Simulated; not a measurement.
# From Sc2Al to Sc2In

System: Sc2Al (P6₃/mmc, 6 atoms in the cell).
Method of run A: DFT r2SCAN, scalar-relativistic, plane waves, PAW, no spin polarisation.
System of run B: Sc2In (P6₃/mmc, 6 atoms in the cell).

On run A: The structure was made by swapping elements on the sites of another compound; it need not be a known phase. On run B: The structure was made by swapping elements on the sites of another compound; it need not be a known phase. It belongs to a series of runs on one base structure; here: Y -> Sc on all its sites. Text and figures count atoms from 1; the logs count them from 0 in places.

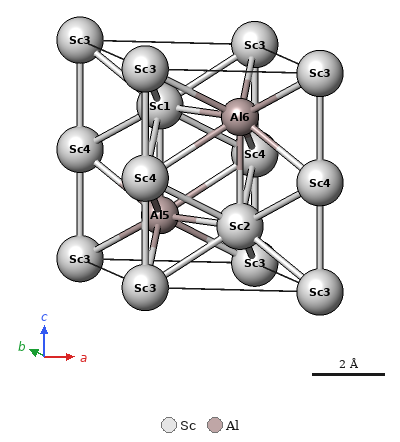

Fig. 1: The input geometry (ball-and-stick view of the cell of the calculation, seen slightly off an axis; atoms are numbered from 1 in the order of the input). An atom can appear more than once, as a periodic image.

The input, run A:
```yaml
crystal:
  lattice:
    - [4.9457145862, 0.0, 0.0]
    - [-2.4728572931, 4.2831144715, 0.0]
    - [0.0, 0.0, 6.2183024855]
  atoms:
    - { symbol: Sc, position: [0.3333333333, 0.6666666667, 0.75] }
    - { symbol: Sc, position: [0.6666666667, 0.3333333333, 0.25] }
    - { symbol: Sc, position: [0.0, 0.0, 0.0] }
    - { symbol: Sc, position: [0.0, 0.0, 0.5] }
    - { symbol: Al, position: [0.3333333333, 0.6666666667, 0.25] }
    - { symbol: Al, position: [0.6666666667, 0.3333333333, 0.75] }
basis:
  ecutwfc: 500
kpoints:
  mp_grid: { grid: [6, 6, 4] }
hamiltonian:
  xc: r2scan
scf:
  occupations: { method: gaussian, width: 0.1 }
output:
  forces: true
  stress: true
  eigenvalues: true
```

Launched with:
```bash
dft run input.yaml --threads 1 --pin off --max-ram 2560MiB --backend cpu --events-out ev --progress --plain --runs-dir out
```

Hardware: 1 thread of Arm Neoverse V2, 24 GiB of memory available, shared host.

Output, shortened to warnings, some set-up lines, iterations and results (run A):
```
Basis set: ecut = 500 eV, 3353 PW (Γ), exchange–correlation on 160×160×192 points (64 copies of the dense FFT grid, shifted against one another)
Symmetry: 24 space group operations
k-points: 21 of 144
Initial density: superposition of atomic densities (neutral atoms: chi_scale 0, normalization atom), corrected by the library's trained network
[...]
SCF iter   1: F=—  HF=-9645.417348 eV  |F-HF|=—  |Δ(HF+E_count)|=         —  Δρ=1.13e-2  dr2=2.17e-1  dr2_τ=1.89e-2  ethr=1.77e-3  ⟨swp⟩=6.0  Hψ=2747  notcnv=0
SCF iter   2: F=—  HF=-9645.488829 eV  |F-HF|=—  |Δ(HF+E_count)|=   7.15e-2  Δρ=4.57e-3  dr2=3.89e-2  dr2_τ=1.44e-3  ethr=4.34e-4  ⟨swp⟩=3.5  Hψ=1442  notcnv=0  defer=7
SCF iter   3: F=—  HF=-9645.482110 eV  |F-HF|=—  |Δ(HF+E_count)|=   6.72e-3  Δρ=1.44e-3  dr2=2.67e-3  dr2_τ=2.73e-4  ethr=7.79e-5  ⟨swp⟩=2.8  Hψ=1139  notcnv=0  defer=7
SCF iter   4: F=—  HF=-9645.482962 eV  |F-HF|=—  |Δ(HF+E_count)|=   8.52e-4  Δρ=6.84e-4  dr2=8.73e-4  dr2_τ=7.48e-5  ethr=5.33e-6  ⟨swp⟩=2.4  Hψ=946  notcnv=0  defer=7
SCF iter   5: F=—  HF=-9645.482949 eV  |F-HF|=—  |Δ(HF+E_count)|=   1.26e-5  Δρ=1.73e-4  dr2=4.76e-5  dr2_τ=9.76e-7  ethr=1.75e-6  ⟨swp⟩=2.1  Hψ=840  notcnv=0  defer=7
SCF iter   6: F=—  HF=-9645.483076 eV  |F-HF|=—  |Δ(HF+E_count)|=   1.27e-4  Δρ=5.62e-5  dr2=5.30e-6  dr2_τ=1.58e-7  ethr=9.51e-8  ⟨swp⟩=2.4  Hψ=1049  notcnv=0  defer=7
SCF iter   7: F=—  HF=-9645.483077 eV  |F-HF|=—  |Δ(HF+E_count)|=   1.19e-6  Δρ=1.31e-5  dr2=2.85e-7  dr2_τ=6.45e-9  ethr=1.06e-8  ⟨swp⟩=2.0  Hψ=773  notcnv=0  defer=7
SCF iter   8: F=-9645.483077 eV  HF=-9645.483077 eV  |F-HF|=1.62e-10  |Δ(HF+E_count)|=   4.95e-8  Δρ=2.09e-6  dr2=6.93e-9  dr2_τ=4.18e-10  ethr=2.00e-10  ⟨swp⟩=6.4  Hψ=2264  …
SCF 1 converged in 8 iterations: F = -9645.483077 eV  dr2 = 6.93e-9
SCF converged after 8 iterations
Free energy (F): -9645.483077 eV
Harris-Foulkes:  -9645.483077 eV  (|F-HF|=1.62e-10)
Internal energy: -9645.450681 eV  (E = F + TS)
E sigma→0 (E₀):  -9645.466879 eV
Entropy (-TS):   -0.032396 eV (-5.399 meV/atom)
Fermi energy:    8.884272 eV
--- Per-component energies (eV) ---
  E_band       = -720.579966
  E_kinetic    = 1084.979586
  E_local      = -3654.557406  (includes V_loc(G=0)·N_el)
  E_nonlocal   = 345.834259
  E_hartree    = 1291.312691
  E_xc         = -473.079573
  E_vxc        = -626.382643  (∫ρ·V_xc dr)
  E_paw        = -4802.109068  (= ΣΔE_a)
  E_vpaw       = -492.276298  (= ΣTr[D̂ρ^β])
  E_aug_tail   = 0.000018  (compensation charges beyond the density's cutoff)
  E_vtau       = 39.198750  (kinetic-family band-sum trace: ∫τ·v_τ [+ j·A + Jᵃ·Aᵃ] dr)
  E_ewald      = -3436.757005
  E_core_change = -1.074184  (= ΣΔE_core)
  E_smearing   = -0.032396  (= −TS)
  E_closure    = -0.000000  (closes the sum)
  Σ components = -9645.483077   (vs F -9645.483077, Δ=0.00e0)
--- Forces (eV/Å), atoms counted from 1 ---
  atom   1  Sc    -0.00000000     0.00000000     0.00000000
  atom   2  Sc     0.00000000    -0.00000000     0.00000000
  atom   3  Sc    -0.00000000    -0.00000000    -0.00000000
  atom   4  Sc    -0.00000000     0.00000000     0.00000000
  atom   5  Al    -0.00000000    -0.00000000     0.00000000
  atom   6  Al     0.00000000     0.00000000     0.00000000
  max |Σ_I F_I| component: 9.20e-31 eV/Å
--- Stress (GPa, compression-positive) ---
       -2.392737       0.000000       0.000000
        0.000000      -2.392737       0.000000
        0.000000       0.000000      -2.111860
  P = ⅓ Tr σ = -2.2991 GPa (-22.991 kbar)
```

For run B the input was changed thus:
```diff
-    - [4.9457145862, 0.0, 0.0]
-    - [-2.4728572931, 4.2831144715, 0.0]
-    - [0.0, 0.0, 6.2183024855]
+    - [5.1001315042, 0.0, 0.0]
+    - [-2.5500657521, 4.4168434452, 0.0]
+    - [0.0, 0.0, 6.4124526105]
-    - { symbol: Al, position: [0.3333333333, 0.6666666667, 0.25] }
-    - { symbol: Al, position: [0.6666666667, 0.3333333333, 0.75] }
+    - { symbol: In, position: [0.3333333333, 0.6666666667, 0.25] }
+    - { symbol: In, position: [0.6666666667, 0.3333333333, 0.75] }
```

How does run B compare with run A?

The total energies belong to different systems, so their difference says nothing on which is more stable or more accurate. The pressure goes from −2.30 to −2.87 GPa. The volume per atom goes from 21.95 to 24.08 Å³. The number of SCF iterations is the same. The plane waves at Γ go from 3353 to 3647. On the same kind of shared host run B took about 1.4 times as long.

Output, shortened to warnings, some set-up lines, iterations and results (run B):
```
Basis set: ecut = 500 eV, 3647 PW (Γ), exchange–correlation on 160×160×192 points (64 copies of the dense FFT grid, shifted against one another)
Symmetry: 24 space group operations
k-points: 21 of 144
Initial density: superposition of atomic densities (neutral atoms: chi_scale 0, normalization atom), corrected by the library's trained network
[...]
SCF iter   1: F=—  HF=-19788.768448 eV  |F-HF|=—  |Δ(HF+E_count)|=         —  Δρ=1.26e-2  dr2=3.31e-1  dr2_τ=2.51e-2  ethr=1.77e-3  ⟨swp⟩=6.6  Hψ=3279  notcnv=0
SCF iter   2: F=—  HF=-19788.802250 eV  |F-HF|=—  |Δ(HF+E_count)|=   3.38e-2  Δρ=4.84e-3  dr2=5.75e-2  dr2_τ=2.14e-3  ethr=4.73e-4  ⟨swp⟩=3.8  Hψ=1804  notcnv=0  defer=7
SCF iter   3: F=—  HF=-19788.792493 eV  |F-HF|=—  |Δ(HF+E_count)|=   9.76e-3  Δρ=1.59e-3  dr2=4.98e-3  dr2_τ=4.48e-4  ethr=8.21e-5  ⟨swp⟩=2.1  Hψ=1241  notcnv=0  defer=7
SCF iter   4: F=—  HF=-19788.793400 eV  |F-HF|=—  |Δ(HF+E_count)|=   9.07e-4  Δρ=7.36e-4  dr2=1.07e-3  dr2_τ=1.00e-4  ethr=7.12e-6  ⟨swp⟩=2.0  Hψ=1068  notcnv=0  defer=7
SCF iter   5: F=—  HF=-19788.793566 eV  |F-HF|=—  |Δ(HF+E_count)|=   1.66e-4  Δρ=1.90e-4  dr2=6.53e-5  dr2_τ=2.12e-6  ethr=1.52e-6  ⟨swp⟩=2.0  Hψ=1050  notcnv=0  defer=7
SCF iter   6: F=—  HF=-19788.793682 eV  |F-HF|=—  |Δ(HF+E_count)|=   1.16e-4  Δρ=4.03e-5  dr2=3.17e-6  dr2_τ=1.80e-7  ethr=9.33e-8  ⟨swp⟩=2.0  Hψ=1087  notcnv=0  defer=7
SCF iter   7: F=—  HF=-19788.793683 eV  |F-HF|=—  |Δ(HF+E_count)|=   3.21e-7  Δρ=1.16e-5  dr2=2.08e-7  dr2_τ=7.10e-9  ethr=4.53e-9  ⟨swp⟩=2.0  Hψ=1279  notcnv=0  defer=7
SCF iter   8: F=-19788.793683 eV  HF=-19788.793683 eV  |F-HF|=5.21e-9  |Δ(HF+E_count)|=   8.63e-8  Δρ=3.16e-6  dr2=2.36e-8  dr2_τ=7.45e-10  ethr=1.43e-10  ⟨swp⟩=7.9  Hψ=3270  …
SCF 1 converged in 8 iterations: F = -19788.793683 eV  dr2 = 2.36e-8
SCF converged after 8 iterations
Free energy (F): -19788.793683 eV
Harris-Foulkes:  -19788.793683 eV  (|F-HF|=5.21e-9)
Internal energy: -19788.753961 eV  (E = F + TS)
E sigma→0 (E₀):  -19788.773822 eV
Entropy (-TS):   -0.039722 eV (-6.620 meV/atom)
Fermi energy:    10.276051 eV
--- Per-component energies (eV) ---
  E_band       = -750.072382
  E_kinetic    = 1526.592127
  E_local      = -5425.141604  (includes V_loc(G=0)·N_el)
  E_nonlocal   = 1058.159965
  E_hartree    = 1963.830264
  E_xc         = -803.852260
  E_vxc        = -782.371328  (∫ρ·V_xc dr)
  E_paw        = -12222.025072  (= ΣΔE_a)
  E_vpaw       = -1107.768992  (= ΣTr[D̂ρ^β])
  E_aug_tail   = 0.000035  (compensation charges beyond the density's cutoff)
  E_vtau       = 52.798489  (kinetic-family band-sum trace: ∫τ·v_τ [+ j·A + Jᵃ·Aᵃ] dr)
  E_ewald      = -5887.294540
  E_core_change = 0.977124  (= ΣΔE_core)
  E_smearing   = -0.039722  (= −TS)
  E_closure    = -0.000000  (closes the sum)
  Σ components = -19788.793683   (vs F -19788.793683, Δ=0.00e0)
--- Forces (eV/Å), atoms counted from 1 ---
  atom   1  Sc     0.00000000     0.00000000    -0.00000000
  atom   2  Sc    -0.00000000    -0.00000000     0.00000000
  atom   3  Sc     0.00000000    -0.00000000     0.00000000
  atom   4  Sc     0.00000000    -0.00000000     0.00000000
  atom   5  In     0.00000000     0.00000000    -0.00000000
  atom   6  In     0.00000000    -0.00000000     0.00000000
  max |Σ_I F_I| component: 5.78e-18 eV/Å
--- Stress (GPa, compression-positive) ---
       -2.674578      -0.000000      -0.000000
        0.000000      -2.674578      -0.000000
       -0.000000      -0.000000      -3.273672
  P = ⅓ Tr σ = -2.8743 GPa (-28.743 kbar)
```

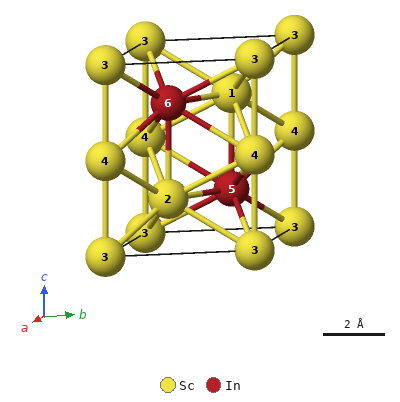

Fig. 2: The input structure of run B (ball-and-stick view of the cell of the calculation, seen slightly off an axis; atoms are numbered from 1 in the order of the input). An atom can appear more than once, as a periodic image.

The two runs side by side:

```csv
quantity,run A,run B
outcome,converged,converged
free energy per atom (eV),−1607.5805,−3298.1323
"energy per atom, smearing taken to zero (eV)",−1607.5778,−3298.1290
gap on the mesh (eV),0.00,0.00
pressure (GPa),−2.30,−2.87
volume per atom (Å³),21.95,24.08
largest force (eV/Å),0.000,0.000
SCF iterations,8,8
irreducible k-points,21,21
plane waves at Γ,3353,3647
wall time (shared host),9.8 s,14 s
```
